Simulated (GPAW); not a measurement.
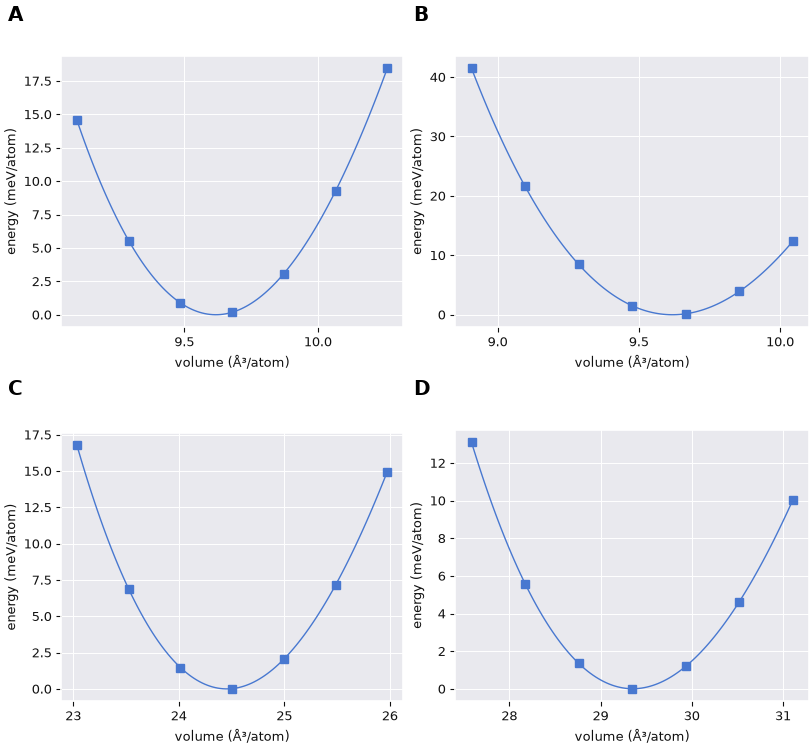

Each panel shows the energy against volume for one of these solids: AgI, Fm-3m (No. 225); BN, Fmm2 (No. 42); HgSe, Fm-3m (No. 225); MgB₂, P6/mmm (No. 191).

How it was computed, with GPAW 26.7.0: PAW DFT in plane waves, on a grid or in atomic orbitals, no spin polarisation; energies at scaled volumes of the given cell, shape and fractions fixed, counted from the fit's minimum, third-order Birch-Murnaghan fit. Level: PBE.

Which panel belongs to which solid?

Answer. A is MgB₂ (energy from 0.18 meV/atom to 18.45 meV/atom, V0 9.618 Å³/atom, B0 152 GPa); B is BN (energy from 0.15 meV/atom to 41.45 meV/atom, V0 9.619 Å³/atom, B0 224 GPa); C is HgSe (energy from 0.02 meV/atom to 16.76 meV/atom, V0 24.45 Å³/atom, B0 57.5 GPa); D is AgI (energy from 0.01 meV/atom to 13.10 meV/atom, V0 29.35 Å³/atom, B0 34.6 GPa).

For BN, limits of the calculation: the atomic fractions, and in a volume scan the shape, are frozen while scaling, which makes layered, chain and framework solids too stiff.

For HgSe, limits of the calculation: spin-orbit coupling left out, heavy elements.

For MgB₂, limits of the calculation: the atomic fractions, and in a volume scan the shape, are frozen while scaling, which makes layered, chain and framework solids too stiff.

Run times: 4 timed runs behind this (PBE equation of state; inputs of 2 to 3 atoms) needed 75 s to 13 min of wall time each, on one thread of various AMD EPYC and Arm Neoverse processors. The hosts were shared, so the times are rough.
